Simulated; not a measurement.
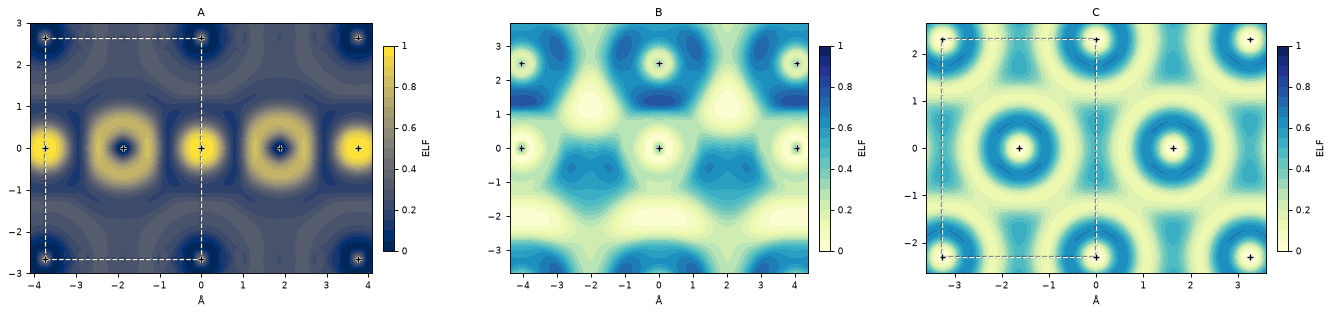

The ELF of 3 systems, each on a plane through atoms (crosses mark nuclei in the plane).

These are results of an electronic-structure code, DFT PBE, scalar-relativistic, plane waves, PAW, not measurements.

System 1: GaCo$_{3}$N, the (011̄) plane of the conventional cell. Space group Pm-3m; started from the antiperovskite prototype, which need not be the ambient phase; computed pressure about −3 GPa in this cell; computed without spin polarisation.

System 2: Ti, the (110) plane of the conventional cell. Space group Im-3m; computed without spin polarisation.

```xyz
2
Lattice="3.2555 0.0000 0.0000 0.0000 3.2555 0.0000 0.0000 0.0000 3.2555" Properties=species:S:1:pos:R:3 pbc="T T T"
Ti    0.0000    0.0000    0.0000
Ti    1.6278    1.6278    1.6278
```

System 3: GaAs, the (100) plane of the conventional cell. Space group P6₃mc; a structure from a database of computed crystals, not necessarily the ambient phase.

```yaml
crystal:
  lattice:
    - [4.04920, 0.00000, 0.00000]
    - [-2.02460, 3.50671, 0.00000]
    - [0.00000, 0.00000, 6.67298]
  atoms:
    - { symbol: Ga, position: [0.33333, 0.66667, 0.99991] }
    - { symbol: Ga, position: [0.66667, 0.33333, 0.49991] }
    - { symbol: As, position: [0.33333, 0.66667, 0.37409] }
    - { symbol: As, position: [0.66667, 0.33333, 0.87409] }
```

Question: Which map belongs to which system?

Answer: Panel A is system 1, GaCo$_{3}$N: the plane holds Ga, N and Co. Co–N (1.87 Å): the ELF peaks at about 0.80 in the valence shell of N, 0.6 Å from its nucleus, and is about 0.25 at the midpoint. Panel B is system 3, GaAs: the plane holds Ga and As. Ga–As (2.50 Å): the ELF peaks at about 0.80 between the atoms: localised, covalent bonding. Panel C is system 2, Ti: the plane holds Ti. Ti–Ti (2.82 Å): the ELF is about 0.15 at the midpoint (no localised pair shows between them).

Wall times: PBE single point (5 atoms), 26 s on one thread of Intel Xeon at 2.5 GHz (Skylake/Cascade Lake); PBE cell relaxation (2 runs), 6.7 s to 1.7 min each on 1 to 2 threads of Arm Neoverse V1. Launch command of the longest: `dft run input.yaml --threads 1 --pin off --max-ram 2560MiB --backend cpu --events-out ev --progress --plain --runs-dir out`. Each time covers all that its run computed. The hosts were shared with other jobs. The program was a development build.
